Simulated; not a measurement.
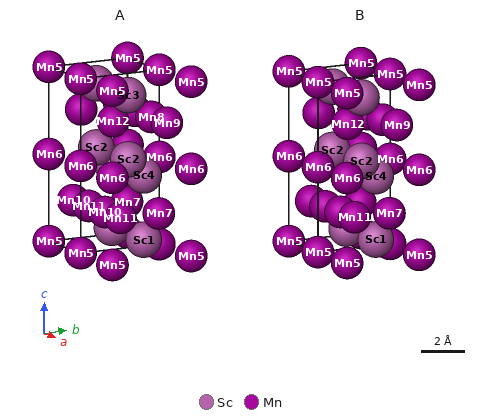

Two geometries of solid ScMn$_{2}$ (built on the database_194 type) (coarse preliminary run), drawn at one scale. One is the start of a relaxation, the other its converged end. The picture is a spheres-only view of the cell of the calculation, repeated 2 × 1 × 1 with one cell outlined, seen slightly off an axis.

Computed with an electronic-structure code, DFT PBE, scalar-relativistic, plane waves, PAW. Settings: plane-wave cutoff 420 eV; k-point mesh 6 × 6 × 2; occupations gaussian; smearing width 0.1 eV; collinear spin; cell and atoms relaxed; force threshold 0.04 eV/Å; at most 70 steps.

### Which one is relaxed?

Structure B is the relaxed one. Case: structure listed in a database for this formula (P6_3/mmc, No. 194). The energy falls by 1.703 eV per cell of the calculation in 6 accepted moves (7 points after the start). Largest force component: 0.22 eV/Å at the start, 0.006 eV/Å at the end. The pressure goes from −11.04 to 0.05 GPa. At 1 point the geometry stayed and the basis and grid were re-selected for the new cell (energy shift of 8.5 meV per cell of the calculation at most each time). The largest moves relative to the cell, 0.020 Å, are those of Sc1, Sc2, Sc3 and Sc4. Sc2 goes along −c. Largest moves by element: Sc 0.020 Å, Mn 0.009 Å. The drawn cell changes as follows: a = b 5.342 → 4.895 Å (−8.4 %), c 8.235 → 8.024 Å (−2.6 %); the volume changes by −18.2 %. Near-neighbour distances that change, for instance: Sc1–Sc3 3.270 → 3.004 Å, Sc1–Mn5 3.132 → 2.872 Å, Mn10–Mn11 2.602 → 2.368 Å, Mn10–Mn11 (another image) 2.740 → 2.527 Å. The space group stays P6_3/mmc (No. 194). The program noted that the starting moments weren't kept. The run may lie on a higher electronic state than the lowest, so the end point isn't shown to be the ground-state structure.

Limits of the set-up: the k-point mesh may be coarse for a cell with partly filled bands.

The PBE cell relaxation behind this (12 atoms in its input) took 11 min (wall time) on one thread of Arm Neoverse V1, with a peak memory of 0.91 GiB. Command: `dft run input.yaml --threads 1 --pin off --max-ram 2560MiB --backend cpu --events-out ev --progress --plain --runs-dir out`. The host was shared with other jobs. The program was a development build.
